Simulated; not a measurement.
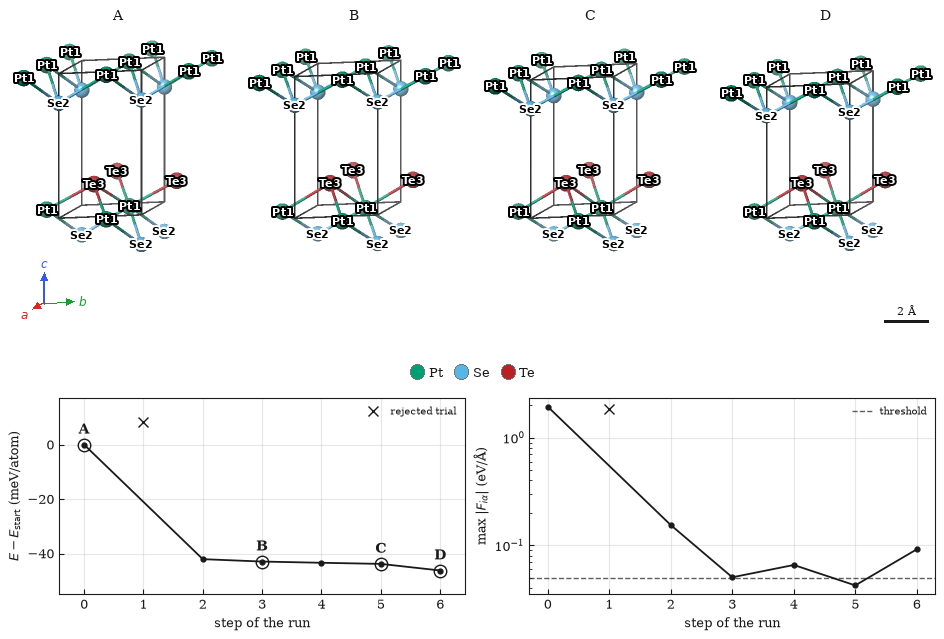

Frames of a relaxation of solid TePtSe (a generated structure, set up in P3m1) (coarse preliminary run), marked on the history of the run. The picture is a ball-and-stick view of the cell of the calculation, seen slightly off an axis.

Case: S → Te on all its sites, cell and atoms relaxed.

Method: DFT PBE, scalar-relativistic, plane waves, PAW.

Input
```yaml
crystal:
  lattice:
    - [3.8846508317, 0.0, 0.0]
    - [-1.9423254158, 3.3642063051, 0.0]
    - [0.0, 0.0, 6.6700077895]
  atoms:
    - { symbol: Pt, position: [0.3333333333, 0.6666666667, 0.006914267] }
    - { symbol: Se, position: [0.0, 0.0, 0.7949152557] }
    - { symbol: Te, position: [0.6666666667, 0.3333333333, 0.1981704773] }
basis:
  ecutwfc: 420
kpoints:
  mp_grid: { grid: [6, 6, 4] }
hamiltonian:
  xc: pbe
scf:
  occupations: { method: gaussian, width: 0.1 }
output:
  forces: true
  stress: true
  eigenvalues: true
relax:
  adjacent_minimum: "off"
  f_tol: 0.05
  max_steps: 60
  cell: { stress_tol: 0.5 }
```

Run as
```bash
dft run input.yaml --threads 1 --pin off --max-ram 1331MiB --backend cpu --events-out ev --progress --plain --runs-dir out
```

Question: Describe the path.

Answer: The run was cut off at its time limit before the relaxation converged, so the last structure is only a point on the way. Te3 moves most relative to the cell: 0.16 Å along +c. By element the largest moves are Te 0.16 Å, Pt 0.08 Å, Se 0.08 Å. The volume changes by −8.1 %, with a = b 3.885 → 3.910 Å (+0.7 %), c 6.670 → 6.052 Å (−9.3 %). Some distances before and after: Pt1–Te3 2.580 → 2.654 Å, Pt1–Se2 2.651 → 2.593 Å. Among the angles between lasting bonds that change: Se2–Pt1–Se2 94.2° → 97.8°, Pt1–Se2–Pt1 94.2° → 97.8°, Te3–Pt1–Te3 97.7° → 94.9°. The space group stays P3m1 (No. 156). Over 5 accepted moves (6 points after the start) the energy falls by 46.2 meV per atom. Largest force component: 1.9 eV/Å at the start, 0.092 eV/Å at the end. Pressure: 1.78 GPa at the start and 0.21 GPa at the end. The line search rejected the trial step at point 1 of the run, counted from 0. The run took about 50 core-seconds on a shared host. From step 0 to 3: Pt1 moves most (0.09 Å), volume −1.1 %, energy −42.9 meV per atom. From step 3 to 5: Se2 moves most (0.03 Å), volume −2.5 %, energy −0.9 meV per atom. From step 5 to 6: Te3 moves most (0.06 Å), volume −4.6 %, energy −2.4 meV per atom.

```tsv
step	E − E(0), meV/atom	largest force component, eV/Å	pressure, GPa	volume, Å³/atom	note
0	0.00	1.9396	1.78	29.056	
1	8.49	1.8336	-2.01	29.702	rejected
2	-42.06	0.1543	-0.60	29.103	
3	-42.95	0.0504	-0.03	28.739	
4	-43.40	0.0656	0.26	28.260	
5	-43.80	0.0424	0.16	28.010	
6	-46.23	0.0918	0.21	26.708
```
